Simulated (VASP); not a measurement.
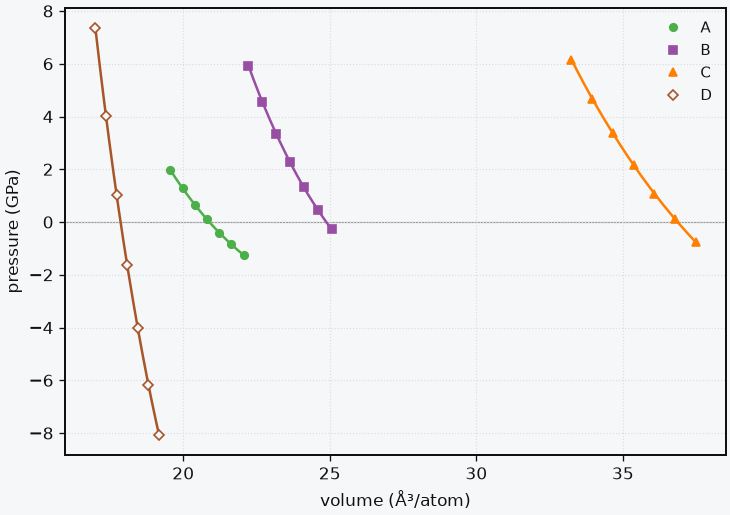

Plotted: pressure against volume, with one curve for each compound, for AgBr, LaBi, LiBr and ZrS (all in space group Fm-3m (No. 225)). The labels are replaced by letters.

How it was computed, with VASP 6.6.1: plane-wave DFT, no spin polarisation; energies at scaled volumes of the given cell, shape and fractions fixed, counted from the fit's minimum, third-order Birch-Murnaghan fit. Level: PBE.

occupations Fermi–Dirac; smearing width 0.05 eV; potentials VASP PAW PBE potentials, recommended; wave cutoff 520 eV.

Question: Which letter stands for which compound?

Answer: A: LiBr; B: AgBr; C: LaBi; D: ZrS.

Limits of the calculation: spin-orbit coupling left out, heavy elements (LaBi).

Time and hardware: 32 timed runs behind this (inputs of 2 atoms) took 9.3 s to 4 min of wall time each (median 16 s), on one MPI rank of various AMD EPYC and Intel Xeon processors. The hosts were shared with other jobs, which can slow a run.
